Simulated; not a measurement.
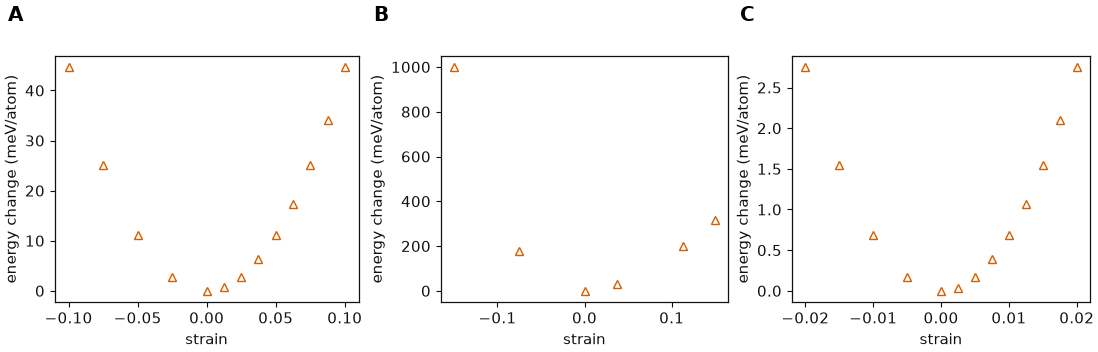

Each panel shows the energy change against strain for one of these solids: Ag, Fm-3m (No. 225), 17.3 Å³/atom, strain pattern [1, 1, 0, 0, 0, 0]; AlN, P6_3mc (No. 186), 10.4 Å³/atom, strain pattern [0, 0, 0, 1, 0, 0]; Si, Fd-3m (No. 227), 20.0 Å³/atom, strain pattern [0, 0, 0, 0, 1, 0].

Computed with an electronic-structure code: homogeneous strain of a crystal along one Voigt pattern with engineering shear, fractional coordinates fixed, by plane-wave density functional theory with PAW datasets, free energies less that of the undisturbed cell, pressure positive in compression; scalar-relativistic. Level: r2SCAN, no spin polarisation.

Q: Which panel belongs to which solid?

A: A is AlN (energy change from 0.00 meV/atom to 44.65 meV/atom); B is Ag (energy change from 0 meV/atom to 999 meV/atom); C is Si (energy change from 0.00 meV/atom to 2.75 meV/atom).

For AlN, limits of the calculation: reference crystal is not relaxed.

For Si, limits of the calculation: reference crystal is not relaxed.

Cost: 24 of the runs behind this (r2SCAN single point) took 1.7 to 60 s of wall time each (median 17 s), on one thread of various AMD EPYC and Intel Xeon processors. The hosts were shared with other jobs. The program was a development build.
